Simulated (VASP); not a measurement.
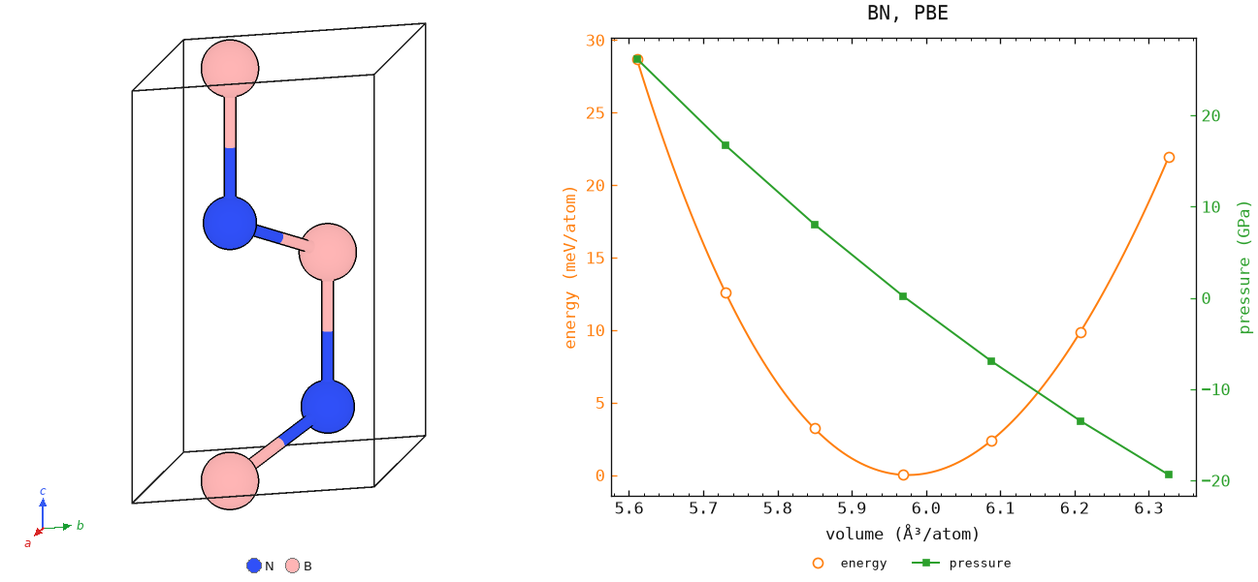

Method: plane-wave DFT, no spin polarisation; energies at scaled volumes of the given cell, shape and fractions fixed, counted from the fit's minimum, third-order Birch-Murnaghan fit (VASP 6.6.1). Level: PBE.

- k mesh: 12×12×6
- occupations: Fermi–Dirac
- smearing width: 0.05 eV
- potentials: VASP PAW PBE potentials, recommended
- wave cutoff: 520 eV

Cell as given: a = 2.554 Å, b = 2.554 Å, c = 4.227 Å, α = 90.00°, β = 90.00°, γ = 120.00°; 4 atoms.

Figure. Energy and pressure against volume for BN, space group P6_3mc (No. 186). The conventional cell is drawn beside the plot.

A third-order Birch–Murnaghan fit gives V0 = 5.98 Å³/atom, B0 = 373 GPa and B′ = 3.7. The energy is 28.69 meV/atom at volume 5.6110 Å³/atom and 21.92 meV/atom at 6.3273 Å³/atom; the lowest computed point is at volume 5.9691 Å³/atom (0.01 meV/atom). The pressure falls from 26.16 GPa at volume 5.6110 Å³/atom to −19.41 GPa at 6.3273 Å³/atom, and changes sign near 5.97 Å³/atom.

Note: the atomic fractions, and in a volume scan the shape, are frozen while scaling, which makes layered, chain and framework solids too stiff.

Wall-clock times with 4 atoms in the input: PBE single point, 16 s; PBE equation of state (6 runs), 17 s to 2.2 min each. They ran on one MPI rank of Intel Xeon Platinum 8488C (Sapphire Rapids). Launch command: `mpirun -np 1 vasp_std > vasp.out`. Each time covers all that its run computed. The hosts were shared, so the times are rough.
